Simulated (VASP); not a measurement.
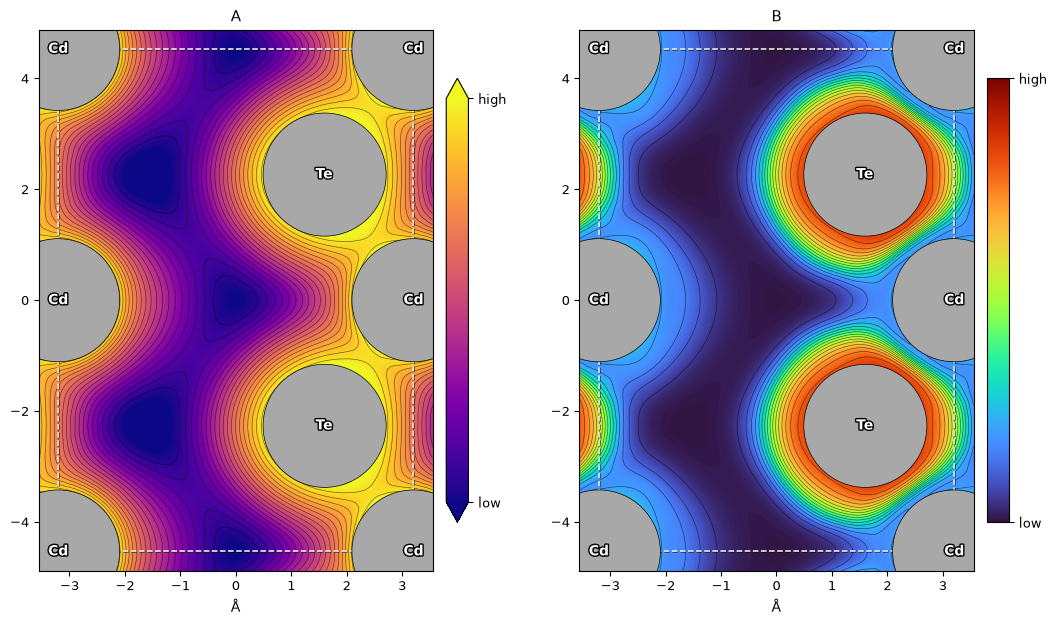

CdTe: 2 fields on the (110) plane of the conventional cell, with unlabelled colour scales. Grey discs cover the atomic cores.

Space group F-43m; computed pressure about 4 GPa in this cell.

The calculation used Kohn-Sham DFT of a periodic cell, PBE, VASP PAW PBE potentials, recommended (VASP).

Question: Match the panels to the quantities (electron localisation function and valence pseudo-density).

Answer: Panel A: valence pseudo-density. Panel B: electron localisation function. From the grid: Cd–Te (2.78 Å): ρ is about 0.36 e/Å³ halfway; the ELF is about 0.55 at the midpoint and 0.20 at its lowest between the atoms.

Cost: the PBE single point behind this (2 atoms in its input) needed 27 s (wall time) on one MPI rank of Intel Xeon Platinum 8488C (Sapphire Rapids). The command was `mpirun -np 1 vasp_std > vasp.out`. The host was shared with other jobs.
